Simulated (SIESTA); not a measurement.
**CO₂: 7 runs along one coordinate**

System: CO₂ (I-42d, 6 atoms in the cell).
Method: Kohn-Sham DFT of a periodic cell, LDA, PseudoDojo 0.4 standard, converted to PSML, no spin polarisation (SIESTA 5.4.2).

The 7 runs differ only in the geometry, by an even scaling of the cell at fixed fractional positions. The structure derives from a Materials Project entry.

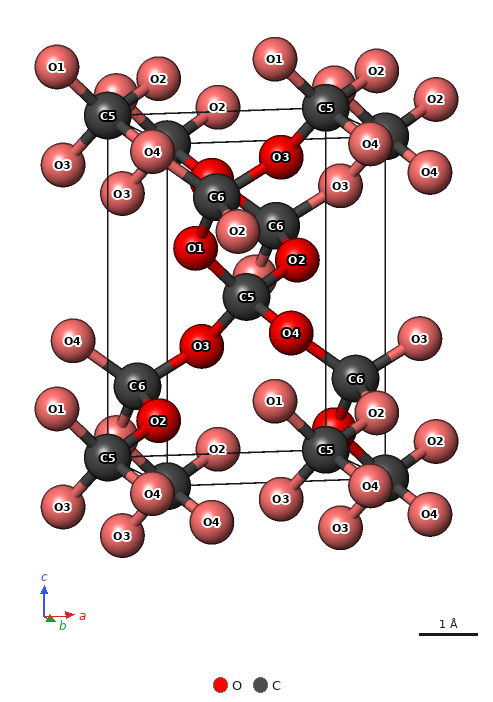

Figure 1. The structure of run 4 (ball-and-stick view of the cell 2 times as large as that of the calculation, set on its symmetry axes, seen at an oblique angle; neighbours outside the cell are drawn fainter; atoms are numbered from 1 in the order of the input). An atom can appear more than once, as a periodic image.

**Input of run 4**
```
SystemName                      CO2
SystemLabel                     CO2
NumberOfSpecies                 2
NumberOfAtoms                   6
%block ChemicalSpeciesLabel
  1   8 O
  2   6 C
%endblock ChemicalSpeciesLabel

LatticeConstant                 1.0 Ang
%block LatticeVectors
    -1.9747270000     1.9747270000     3.0140580000
     1.9747270000    -1.9747270000     3.0140580000
     1.9747270000     1.9747270000    -3.0140580000
%endblock LatticeVectors
AtomicCoordinatesFormat         Fractional
%block AtomicCoordinatesAndAtomicSpecies
     0.8750000000     0.9597980000     0.5847980000  1  O
     0.3750000000     0.2902020000     0.4152020000  1  O
     0.0402020000     0.6250000000     0.9152020000  1  O
     0.7097980000     0.1250000000     0.0847980000  1  O
     0.0000000000     0.0000000000     0.0000000000  2  C
     0.7500000000     0.2500000000     0.5000000000  2  C
%endblock AtomicCoordinatesAndAtomicSpecies

%block kgrid.MonkhorstPack
    7   0   0  0.0
    0   7   0  0.0
    0   0   7  0.0
%endblock kgrid.MonkhorstPack
XC.Functional                   LDA
XC.Authors                      PW92
PAO.BasisSize                   DZP
PAO.EnergyShift                 0.003 Ry
Mesh.Cutoff                     800 Ry
OccupationFunction              FD
ElectronicTemperature           0.05 eV
MaxSCFIterations                120
SCF.MustConverge                false
SCF.Mixer.Method                Pulay
SCF.Mixer.Weight                0.25
SCF.Mixer.History               8
SCF.DM.Tolerance                5.0e-05
SCF.H.Tolerance                 1.0e-03 eV
WriteForces                     true
Charge.Mulliken                 end
```

Command:
```bash
siesta < CO2.fdf > CO2.out 2>&1
```

Run 3 differs from it as follows:
```diff
-    -1.9747270000     1.9747270000     3.0140580000
-     1.9747270000    -1.9747270000     3.0140580000
-     1.9747270000     1.9747270000    -3.0140580000
+    -1.9614733993     1.9614733993     2.9938288133
+     1.9614733993    -1.9614733993     2.9938288133
+     1.9614733993     1.9614733993    -2.9938288133
```

**Results, with one run withheld**

```csv
run,volume per atom (Å³),"free energy per atom, from the lowest run given (meV)",pressure (GPa),gap on the mesh (eV)
1,7.366,4.43,7.78,7.68
2,7.522,0.00,1.39,7.58
3,7.679,?,?,?
4,7.836,8.37,−9.52,7.40
5,7.992,19.99,−14.16,7.30
6,8.149,35.91,−18.31,7.21
7,8.306,55.68,−22.02,7.12
```

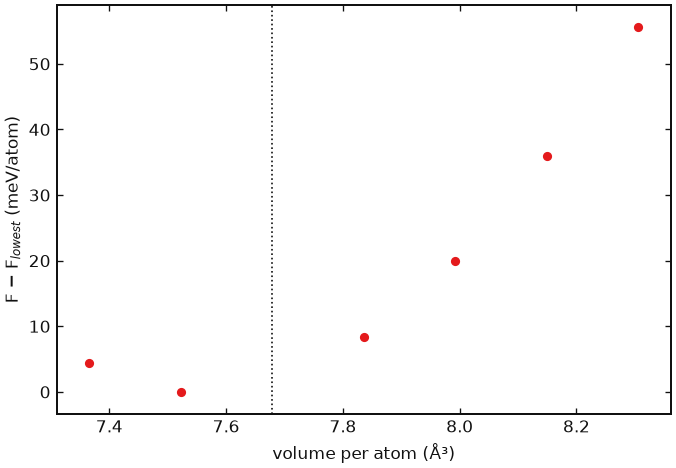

Figure 2. Free energy per atom of the runs given; the dotted line marks run 3.

Estimate the energy of run 3 from the others.

A cubic polynomial in V^(−2/3) (the Birch–Murnaghan form), fitted to the 6 runs given, misses them by at most 0.02 meV per atom. With x = V^(−2/3) − 0.25317 Å⁻², it reads F = 9.255 − 2903.3 x + 2.2242e+05 x² + 1.8724e+05 x³ (meV per atom). At run 3 it gives 1.51 meV per atom, and the run itself gives 1.52. The slope of the fit gives a pressure −dF/dV of −4.39 GPa there, and the run prints −4.37 GPa. The fit has its minimum at 7.558 Å³ per atom, where V d²F/dV² gives 287 GPa. Cell shape and fractional positions are held, so this is the stiffness under even scaling; the relaxed bulk modulus wasn't computed. The gap on the mesh goes, without turning, from 7.68 eV in run 1 to 7.12 eV in run 7; run 3 has 7.49 eV. These are gaps of this functional on this mesh, which can miss the band edges; they aren't the measured gap.

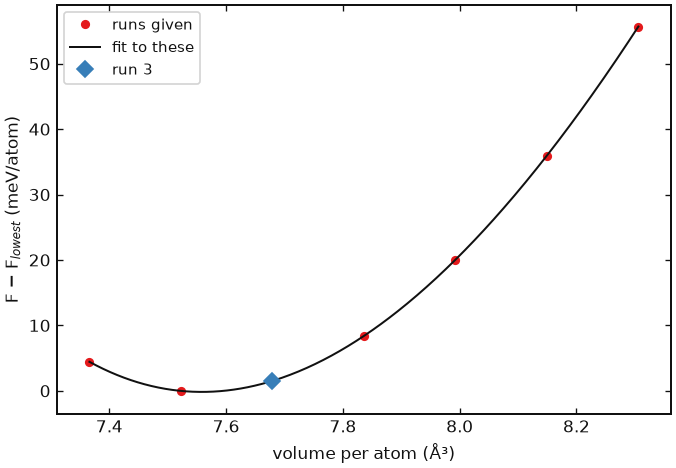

Figure 3. The fit and the withheld run.

**Some lines of the output (run 3)**
```
[...]
outcell: Cell volume (Ang**3)        :     46.0736
stepf: Fermi-Dirac step function
siesta: Etot    =     -2117.498039
siesta: FreeEng =     -2117.498039
        iscf     Eharris(eV)        E_KS(eV)     FreeEng(eV)     dDmax    Ef(eV) dHmax(eV)
siesta: E_KS(eV) =            -2120.8681
siesta: E_KS - E_eggbox =     -2120.8681
siesta: Etot    =     -2120.868142
siesta: FreeEng =     -2120.868142
siesta:         Fermi =      -5.786073
siesta: Cell volume =         46.073563 Ang**3
    Orbital volume contribution        =           2.282266 eV
```

Notes: Points of doubt noted for this run: mulliken charges mean little with such far-reaching orbitals. With a small basis of atomic orbitals these values can differ much from converged plane-wave results.

Cost: 7 timed runs behind this (LDA single point; inputs of 6 atoms) needed 2.4 to 3.5 min of wall time each (median 2.9 min), on one thread of Intel Xeon at 2.5 GHz (Skylake/Cascade Lake). The hosts were shared with other jobs, which can slow a run.
